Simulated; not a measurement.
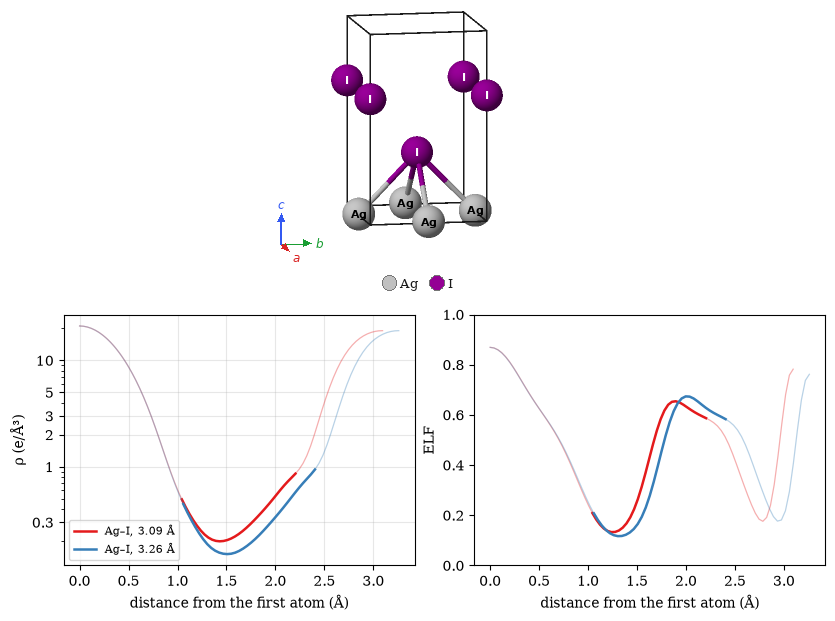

Figure 1: AgI. Valence charge density (pseudo) and ELF along straight lines between neighbouring atoms. Thin, pale parts lie inside the atomic spheres. The structure is drawn too.

Space group P4mm; a structure from a database of computed crystals, not necessarily the ambient phase; changed on purpose from its base cell (strained and moved within a subgroup); not relaxed (largest force 1.8 eV/Å); computed pressure about −6 GPa in this cell.

Computed with DFT PBEsol, scalar-relativistic, plane waves, PAW.

In a PAW calculation such maps are meaningful between the atoms, not at the nuclei.

**What can be read from the curves?**

Ag–I (3.09 Å): ρ is about 0.21 e/Å³ halfway; the ELF is about 0.30 at the midpoint and 0.15 at its lowest between the atoms.
Ag–I (3.26 Å): ρ at the midpoint is about 0.16 e/Å³; the ELF peaks at about 0.65 in the valence shell of I, 1.3 Å from its nucleus, and drops to about 0.10 between the two atoms.

Run time: the PBEsol single point behind this (4 atoms in its input) took 36 s of wall time on one thread (processor not recorded). Command: `dft run input.yaml --threads 1 --pin off --max-ram 1331MiB --backend cpu --events-out ev --progress --plain --runs-dir out`. The program was a development build.
